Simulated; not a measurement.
System: La₂O₃ (space group P6/mmm).

Computed with an electronic-structure code: plane-wave density functional theory, PAW datasets, Gaussian smearing 0.05 eV: equation of state, the given cell scaled in volume with shape and atoms relaxed at each volume (as far as symmetry leaves them free); third-order Birch-Murnaghan fit. All runs: no spin polarisation.

PAW set soft_2.

Settings that differ: r2SCAN: wave cutoff 500 eV, k mesh 4×4×8; PBE: wave cutoff 420 eV, k mesh 6×6×8; V(given) differs: r2SCAN 22.93 Å³/atom, PBE 23.11 Å³/atom.

Describe the result: the energy above the given cell against V/V(given), with one curve for each functional. The cases: r2SCAN; PBE.

The fitted equilibrium volumes, smallest first, are r2SCAN 22.93, PBE 23.11 Å³/atom. The fitted bulk moduli, smallest first, are PBE 84.0, r2SCAN 89.3 GPa.

r2SCAN:
```
V/V(given)  energy above the given cell (meV/atom)
      0.96                                   10.88
      0.98                                    2.64
      1.00                                    0.00
      1.02                                    2.48
      1.04                                    9.63
      1.07                                   28.19
```

PBE:
```
V/V(given)  energy above the given cell (meV/atom)
     0.945                                   20.21
     0.960                                   10.46
     0.980                                    2.56
     1.000                                    0.00
     1.020                                    2.29
     1.040                                    9.00
     1.070                                   26.47
     1.100                                   50.82
```

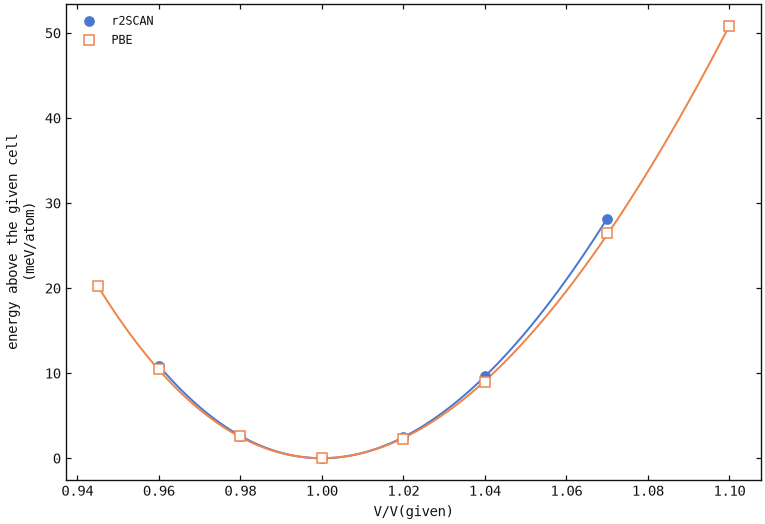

Caveats: the potential is rough where the density is thin (voids or gaps).

Wall times with 5 atoms in the input, where recorded: r2SCAN fixed-volume relaxation (5 runs), 9.9 to 13 s each; PBE fixed-volume relaxation (7 runs), 12 to 18 s each; r2SCAN single point, 18 s; PBE single point, 24 s. They ran on 4 threads of AMD EPYC 7R13 (Zen 3) or Intel Xeon at 2.8 GHz (Skylake/Cascade Lake). Launch command: `dft run input.yaml --threads 4 --pin off --max-ram 8192MiB --backend cpu --events-out ev --progress --plain --runs-dir out`. The times give a sense of scale, and aren't a controlled comparison. The hosts were shared, and the program was a development build.
